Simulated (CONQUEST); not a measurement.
## Single-point calculation, with input and output: SnO2

- system: SnO2 (P1, 6 atoms in the cell)
- method: Kohn-Sham DFT of a periodic cell, PBE, PseudoDojo NC PBE, no spin polarisation (CONQUEST 1.3)

The structure derives from an entry of the Crystallography Open Database. It belongs to a series of runs on one base structure; here: atoms moved at random by about 0.05 A.

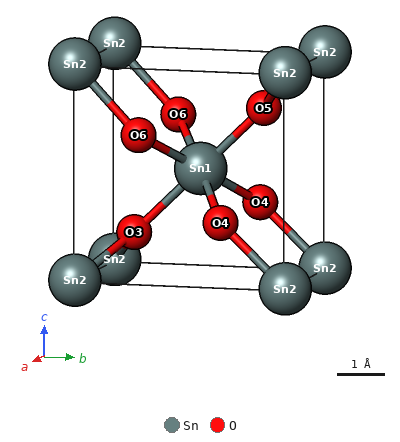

*The structure (ball-and-stick view of the cell of the calculation, seen slightly off an axis; atoms are numbered from 1 in the order of the input).*

Near neighbours in the crystal (not all of them lie inside the picture): Sn has 6 O at 2.00 to 2.14 Å; O has 3 Sn at 2.00 to 2.14 Å.

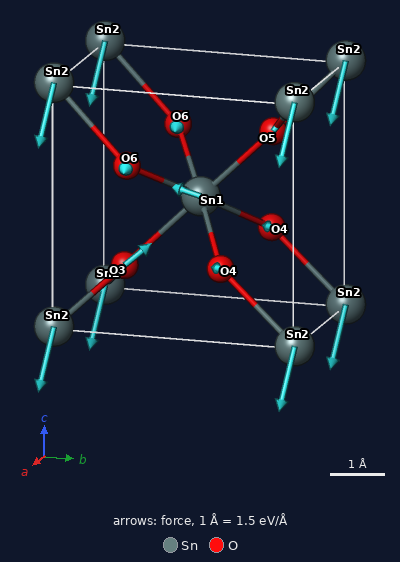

*Forces on the atoms as teal arrows (ball-and-stick view of the cell of the calculation, seen slightly off an axis; atoms are numbered from 1 in the order of the input).*

The largest act on Sn2 (1.93 eV/Å); O5 (1.47 eV/Å); O3 (1.00 eV/Å); Sn1 (0.99 eV/Å), among others. The geometry is not a stationary point of this energy.

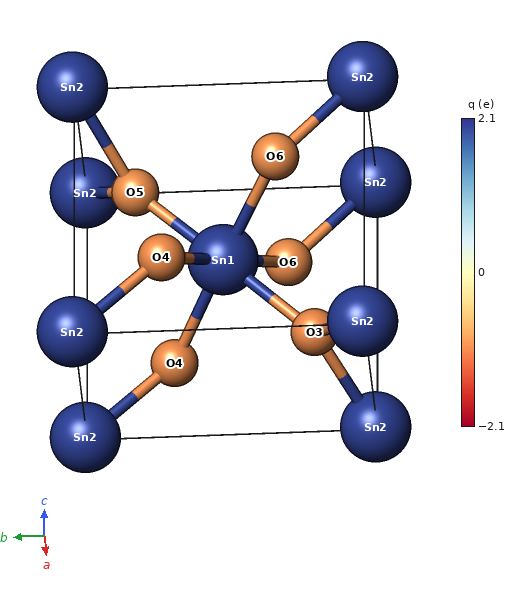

*Mulliken charges, as the colour of each atom (ball-and-stick view of the cell of the calculation, seen at an oblique angle; atoms are numbered from 1 in the order of the input).*

By element: Sn +1.97 and O −1.00 to −0.97 e.

The input and output of the run follow.

**Input**
```
IO.Title SnO2
IO.Coordinates coords.dat
IO.FractionalAtomicCoords T
IO.Iprint 2
IO.Iprint_init 1
General.NumberOfSpecies 2
General.PseudopotentialType hamann
AtomMove.TypeOfRun static
AtomMove.FullStress T
Grid.GridCutoff 150
DM.SolutionMethod diagon
Diag.MPMesh T
Diag.GammaCentred T
Diag.MPMeshX 8
Diag.MPMeshY 6
Diag.MPMeshZ 6
Diag.kT 0.00183747
minE.SCTolerance 1e-6
SC.MaxIters 100
IO.AtomChargeOutput T
%block ChemicalSpeciesLabel
1 118.710 Sn
2 16.000 O
%endblock
```

Launch command:
```bash
Conquest
```

**Output**
```
Simulation cell dimensions:     6.0216 a0 x     8.9535 a0 x     8.9535 a0

      Atomic coordinates (a0)
         Atom         X         Y         Z  Species
            1    2.9955    4.5619    4.4646        1
            2    6.0109    0.0550    0.0874        1
            3    3.0442    1.7433    1.7242        2
            4    0.0206    6.2605    2.7101        2
            5    3.0702    7.2729    7.0906        2
            6    5.9471    2.7442    6.1918        2

         Monkhorst-Pack mesh:   8 x   6 x   6 gamma-centred
        This calculation includes non-local pseudopotentials,
         with a maximum core radius of      7.58370955

    Job title: SnO2
    Job to be run: static calculation

    Ground state search:
      Support functions represented with PAO basis
      1:1 PAO to SF mapping
      Non-spin-polarised electrons
      Solving for the K matrix using diagonalisation
      Using Fermi-Dirac smearing

    Integration grid size:     36 x   60 x   60

    Integration grid spacing:  0.167 a0 x 0.149 a0 x 0.149 a0

    Number of species:  2
    --------------------------------------------------------
    |   #  mass (au)  Charge (e)  SF Rad (a0)  NSF  Label  |
    --------------------------------------------------------
    |   1    118.710      14.000        7.862   18  Sn     |
    |   2     16.000       6.000        5.185   13  O      |
    --------------------------------------------------------
          SCF tolerance:                 0.00000100
          SCF iterations:               100

    The functional used will be GGA PBE96

           radial cut-off to be used is taken to be max PAO cut-off radius for this species:    7.583710

           greatest ang. mom. for making density from PAOs:  2

           radial cut-off to be used is taken to be max PAO cut-off radius for this species:    4.914330

           greatest ang. mom. for making density from PAOs:  2
    Minimum blocs/proc is     2025. Maximum blocs/proc is     2025
    set_atom_dens: In set_atomic_density, electrons :      52.000000000000
 matrix_size & matrix_size_padH =           88          88

    Screened ion int: energy:    -170.136737964418 Ha

    new_SC_potl: Starting.  Tolerance:  0.10000E-05

    PulayMixSC: Starting Pulay mixing, A_up =  0.500 A_dn =  0.500
    PulayMixSC: Spin non-polarised calculation.
          Harris-Foulkes Energy            :      -223.918121378194115 Ha
          (TS=0 as O(N) or entropic contribution is negligible)
          DFT Total Energy                 :      -223.363137775725590 Ha
          Total number of electrons        :        51.999999999998863
    PulayMixSC: Pulay iteration     1 residual:              0.70714E-02
          Harris-Foulkes Energy            :      -223.730654777232985 Ha
          GroundState Energy (E-(1/2)TS)   :      -223.730655705322619 Ha
          Free Energy (E-TS)               :      -223.730656633412281 Ha
          DFT Total Energy                 :      -223.652708008710533 Ha
          Total number of electrons        :        52.000013694934403
    PulayMixSC: Pulay iteration     2 residual:              0.37165E-02
          Harris-Foulkes Energy            :      -223.702387601287938 Ha
          GroundState Energy (E-(1/2)TS)   :      -223.702387610236968 Ha
          Free Energy (E-TS)               :      -223.702387619186027 Ha
          DFT Total Energy                 :      -223.700880709239868 Ha
          Total number of electrons        :        52.000019021815753
    PulayMixSC: Pulay iteration     3 residual:              0.10520E-02
          Harris-Foulkes Energy            :      -223.701609186920422 Ha
          GroundState Energy (E-(1/2)TS)   :      -223.701609216664082 Ha
          Free Energy (E-TS)               :      -223.701609246407742 Ha
          DFT Total Energy                 :      -223.700469097801459 Ha
          Total number of electrons        :        52.000029967734875
    PulayMixSC: Pulay iteration     4 residual:              0.30841E-03
          Harris-Foulkes Energy            :      -223.701309348162169 Ha
          GroundState Energy (E-(1/2)TS)   :      -223.701309366681130 Ha
          Free Energy (E-TS)               :      -223.701309385200062 Ha
          DFT Total Energy                 :      -223.701282894455801 Ha
          Total number of electrons        :        52.000030076417801
    PulayMixSC: Pulay iteration     5 residual:              0.44817E-04
          Harris-Foulkes Energy            :      -223.701292050350958 Ha
          GroundState Energy (E-(1/2)TS)   :      -223.701292065052172 Ha
          Free Energy (E-TS)               :      -223.701292079753358 Ha
          DFT Total Energy                 :      -223.701291047679234 Ha
          Total number of electrons        :        52.000030079309056
    PulayMixSC: Pulay iteration     6 residual:              0.13954E-04
          Harris-Foulkes Energy            :      -223.701291922841278 Ha
          GroundState Energy (E-(1/2)TS)   :      -223.701291938346856 Ha
          Free Energy (E-TS)               :      -223.701291953852433 Ha
          DFT Total Energy                 :      -223.701291902957735 Ha
          Total number of electrons        :        52.000030066786465
    PulayMixSC: Pulay iteration     7 residual:              0.37215E-05
          Harris-Foulkes Energy            :      -223.701291930890420 Ha
          GroundState Energy (E-(1/2)TS)   :      -223.701291946322641 Ha
          Free Energy (E-TS)               :      -223.701291961754890 Ha
          DFT Total Energy                 :      -223.701291906262810 Ha
          Total number of electrons        :        52.000030067530972
    PulayMixSC: Pulay iteration     8 residual:              0.20770E-05
          Harris-Foulkes Energy            :      -223.701291928440241 Ha
          GroundState Energy (E-(1/2)TS)   :      -223.701291943839834 Ha
          Free Energy (E-TS)               :      -223.701291959239427 Ha
          DFT Total Energy                 :      -223.701291917293759 Ha
          Total number of electrons        :        52.000030061963812
    PulayMixSC: Pulay iteration     9 residual:              0.11819E-05
          Harris-Foulkes Energy            :      -223.701291925975511 Ha
          GroundState Energy (E-(1/2)TS)   :      -223.701291941371096 Ha
          Free Energy (E-TS)               :      -223.701291956766710 Ha
          DFT Total Energy                 :      -223.701291926003847 Ha
          Total number of electrons        :        52.000030053487755
    PulayMixSC: Pulay iteration    10 residual:              0.20540E-06
    PulayMixSC: Reached SCF tolerance of  0.20540E-06 after     10 iterations
      | Number of electrons      =        52.000030
      |* band energy as 2Tr[K.H] =       -36.282182324739935 Ha
      |  screened ion-ion energy =      -170.136737964418217 Ha
      |  Ha correction           =        -0.393056911809642 Ha
      |  XC correction           =       -16.889305846424310 Ha
      | GS Energy as E-(1/2)TS   =      -223.701291941371096 Ha
      | Free Energy as E-TS      =      -223.701291956766710 Ha
      |* Harris-Foulkes energy   =      -223.701291925975511 Ha
      |* DFT total energy        =      -223.701291926003847 Ha
      |  estimated accuracy      =         0.000000000028336 Ha

    force: Forces on atoms (Ha/a0)
    force:  Atom   X              Y              Z
    force:     1  -0.0021749971  -0.0186273496   0.0039985754
    force:     2   0.0131443394  -0.0049577572  -0.0347023163
    force:     3  -0.0095235726   0.0127562266   0.0111041320
    force:     4  -0.0032737227  -0.0068538826  -0.0002533438
    force:     5  -0.0089747015   0.0163753591   0.0216934601
    force:     6   0.0112047958   0.0017710315  -0.0016318424

    force: Maximum force :        0.03470232(Ha/a0) on atom         2 in z direction
    force: Force Residual:        0.02292899 Ha/a0
    force: Total stress:        -21.55490831     0.98885111    -0.75591450 GPa
                             0.98885111   -16.16660443    -0.12772019
                            -0.75591450    -0.12772019   -15.36111020
    force: Average pressure:     17.69420764 GPa

    force: Finished force
    get_E_and_F: Change in energy during last step of electronic optimisation:  0.24647E-08

    BIBLIOGRAPHY: Please consider citing the following references in the conquest.bib file

    CONQUEST:         Bowler2002pt, Miyazaki2004, Nakata2020
    Basis:            Bowler2019
    DM:               Bowler:2006xr
    Pseudopotentials: Hamann2013, Bowler2019
    XC functional:    Perdew1996
```

**File coords.dat**
```
    6.0216122961     0.0000000000     0.0000000000
    0.0000000000     8.9535223785     0.0000000000
    0.0000000000     0.0000000000     8.9535223785
6
  0.4974570000   0.5095060000   0.4986440000 1 T T T
  0.9982250000   0.0061470000   0.0097630000 1 T T T
  0.5055470000   0.1947060000   0.1925760000 2 T T T
  0.0034190000   0.6992190000   0.3026870000 2 T T T
  0.5098610000   0.8122900000   0.7919310000 2 T T T
  0.9876300000   0.3064930000   0.6915480000 2 T T T
```

**Results in brief**

- outcome: converged
- space group (tolerance 0.01 Å): P1 (1)
- electrons treated: 52
- free energy: −6087.2223 eV
- Fermi energy: −6.389 eV
- gap on the k-point mesh: 0.92 eV
- pressure: 17.69 GPa
- largest force (length of the vector): 1.925 eV/Å
- hardware: 1 thread of AMD EPYC (Zen 5), 16 GiB of memory available, shared host
- wall time: 2.1 min
- peak memory: 1.1 GiB

The cell is under a pressure of 17.7 GPa at this level, so it is not at its volume of zero pressure.
